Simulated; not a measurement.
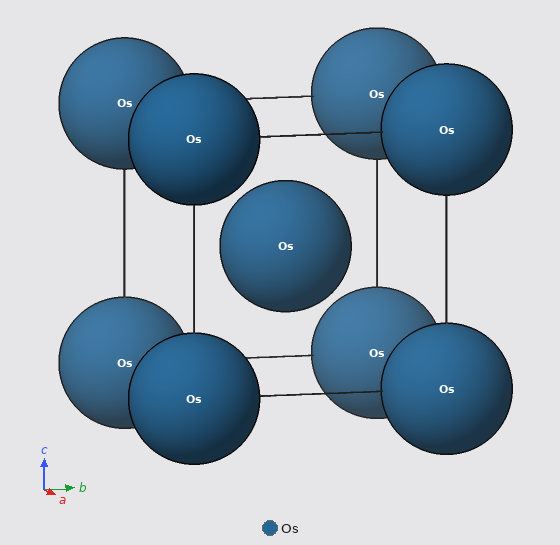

Shown here is a spheres-only view of the crystal, taken slightly off an axis. One conventional unit cell is framed, with atoms on its boundary repeated.

Lattice: a = 3.09 Å, b = 3.09 Å, c = 3.09 Å, α = 90.00°, β = 90.00°, γ = 90.00°.

**What is the number of atoms per cell?**

2 (osmium), counting shared atoms by their share.

**Which of the Bravais lattices applies?**

Body-centred cubic.

**What is the Hermann-Mauguin symbol of the space group?**

Im-3m (No. 229), with Os on 2a.

**What structure family is shown?**

Body-centred cubic (W type).

Provenance: a measured structure from the Crystallography Open Database, with elements exchanged, so it need not be a known form of the compound. The cell was then strained or its atoms displaced on purpose. It was run through an electronic-structure code as a DFT input.

Cost: the PBE single point behind this took 3.9 s of wall time on one thread (processor not recorded). Launch command: `dft run input.yaml --threads 1 --pin off --max-ram 1331MiB --backend cpu --events-out ev --progress --plain --runs-dir out`. The program was a development build.
